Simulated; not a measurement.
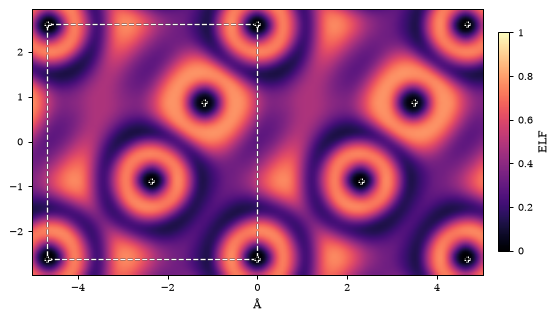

The electron localisation function on a plane through atoms (crosses mark nuclei in the plane).

Theory: DFT PBEsol, scalar-relativistic, plane waves, PAW.

Candidates:
A. Ta$_{2}$C, a = 3.02 Å, b = 3.02 Å, c = 4.68 Å, α = 90.00°, β = 90.00°, γ = 120.00°. Space group P-3m1; changed on purpose from its base cell (strain -0.025 along x and y, -0.050 along z, atoms carried along); not relaxed (largest force 1.1 eV/Å); computed pressure about 37 GPa in this cell.
B. NbAs$_{2}$, a = 9.36 Å, b = 3.38 Å, c = 7.79 Å, α = 90.00°, β = 119.46°, γ = 90.00°. Space group C2; not relaxed (largest force 1.0 eV/Å).

Which system is this?

Candidate A: Ta$_{2}$C on the (110) plane of the conventional cell, which holds Ta and C. Ta–C (2.11 Å): the ELF peaks at about 0.75 in the valence shell of C, 0.7 Å from its nucleus, and drops to about 0.25 between the two atoms. Ta–Ta (2.89 Å): the ELF is about 0.35 at the midpoint.

Of two timed runs behind this (PBEsol single point; inputs of 3 to 6 atoms), the shorter took 2.4 s of wall time and the longer 49 s, on 1 to 2 threads of AMD EPYC 9R45 (Zen 5). The hosts were shared, so the times are rough. The program was a development build.
